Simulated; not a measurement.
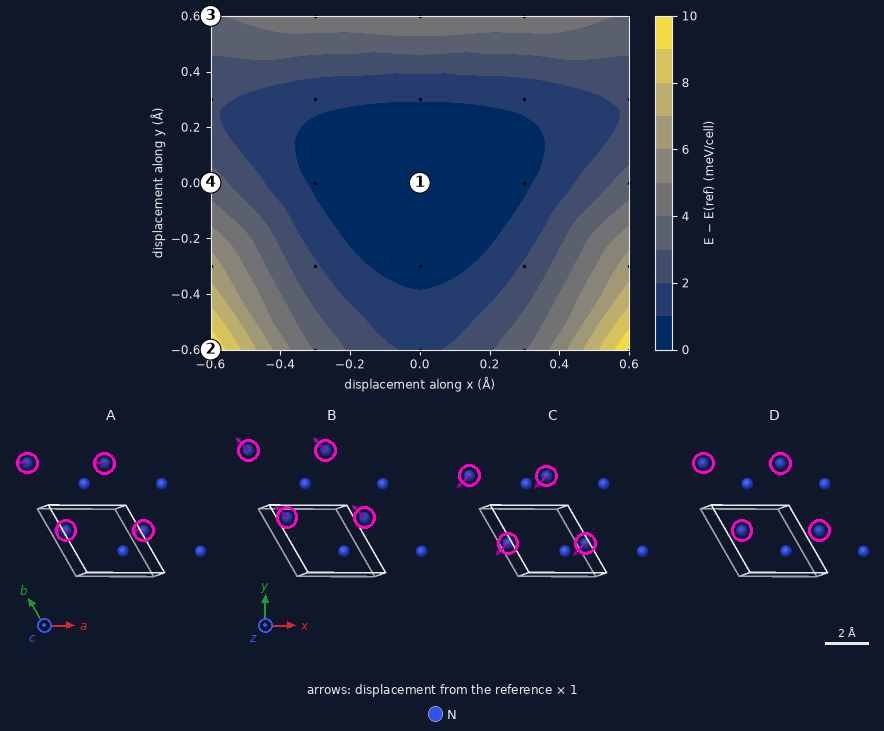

A scan of a crystal of N (P6_3/mmc): an N atom (one in each cell of 2 atoms) is moved over the plane of the Cartesian directions x and y, all else fixed. The map is interpolated between the computed points (dots). The frames are shuffled; each belongs to one numbered point. Style: ball-and-stick. Shown: the cell of the calculation, repeated 2 × 2 × 1 with one cell outlined, nearly along the normal of the scanned plane. The ringed atoms are those of the scanned coordinates. Purple arrows: displacements from the reference.

All numbers below come from an electronic-structure code, DFT LDA, scalar-relativistic, plane waves, PAW. (plane-wave cutoff 420 eV; k-point mesh 12 × 12 × 6; occupations gaussian; smearing width 0.05 eV; collinear spin). Energies (free energies at the smearing named) are counted from the cell as listed in its source, which wasn't relaxed.

### Which frame belongs to which numbered point?

Point 1 is frame D, at (0.00, 0.00) and 0.0 meV/cell; 2 is frame C, at (−0.60, −0.60) and 9.8 meV/cell; 3 is frame B, at (−0.60, 0.60) and 3.9 meV/cell; 4 is frame A, at (−0.60, 0.00) and 3.4 meV/cell. In pairs of (displacement along x (Å); displacement along y (Å)): the lowest computed point lies at (0.00, 0.00) (0.0 meV/cell), the highest at (−0.60, −0.60), (0.60, −0.60) (9.8 meV/cell).

Limits of the set-up: without a dispersion correction the spacing of layers or molecules that only dispersion holds together is unreliable.

Time and hardware: 13 of the runs behind this (LDA single point; inputs of 2 atoms) took 7.3 to 30 s of wall time each (median 28 s), on one thread of Arm Neoverse V1. Launch command: `dft run input.yaml --threads 1 --pin off --max-ram 2560MiB --backend cpu --events-out ev --progress --plain --runs-dir out`. The hosts were shared, so the times are rough. The program was a development build.
